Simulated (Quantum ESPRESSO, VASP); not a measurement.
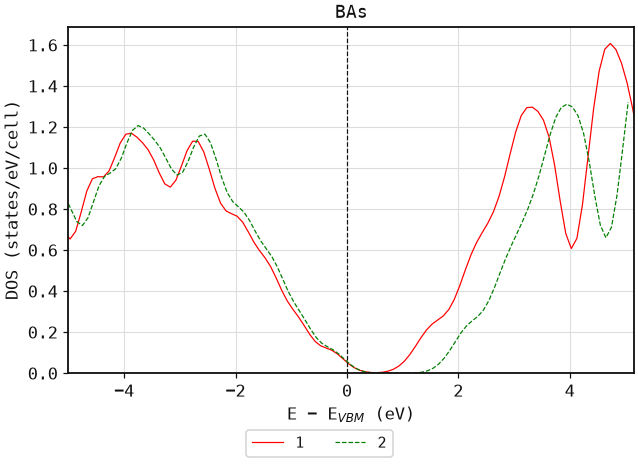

Total densities of states of zincblende BAs, space group F-43m, 2 atoms in the primitive cell (cubic a = 4.777 Å), by two methods on the same cell. The DOS curves are built from the levels of the k mesh with Gaussians 0.55 eV wide, which also blur the band edges; ripples of that width can come from the mesh. Each is counted from its own valence-band top.

Question: Which curve is which? The methods: TB-mBJ (VASP), PBEsol (Quantum ESPRESSO).

Answer: 1 is PBEsol (Quantum ESPRESSO); 2 is TB-mBJ (VASP). PBEsol (Quantum ESPRESSO) gives a gap of 1.09 eV and TB-mBJ (VASP) gives a gap of 1.75 eV.

Settings. PBEsol (Quantum ESPRESSO): PseudoDojo 0.4.1 SR PBEsol standard, no spin polarisation, no spin-orbit coupling, 10×10×10 k mesh, 1143 eV cutoff, Fermi-Dirac smearing of 0.05 eV (Quantum ESPRESSO 7.5). TB-mBJ (VASP): VASP PAW PBE potentials, release 64 (As, B), no spin polarisation, no spin-orbit coupling, 10×10×10 k mesh, 520 eV cutoff, Fermi-Dirac smearing of 0.05 eV (VASP 6.6.1).

Gaps are the smallest over all k points computed. The two runs differ in program as well. Spin-orbit coupling is left out, which matters for As. LDA, GGA and most meta-GGA functionals understate gaps. TB-mBJ (VASP): the PAW data sets were made with another functional. TB-mBJ (VASP): this is a model potential built to give gaps, with no total energy.

Wall times: PBEsol band structure in Quantum ESPRESSO, 41 s on one thread of Intel Xeon at 2.7 GHz. Each time covers all that its run computed. The hosts were shared, so the times are rough.
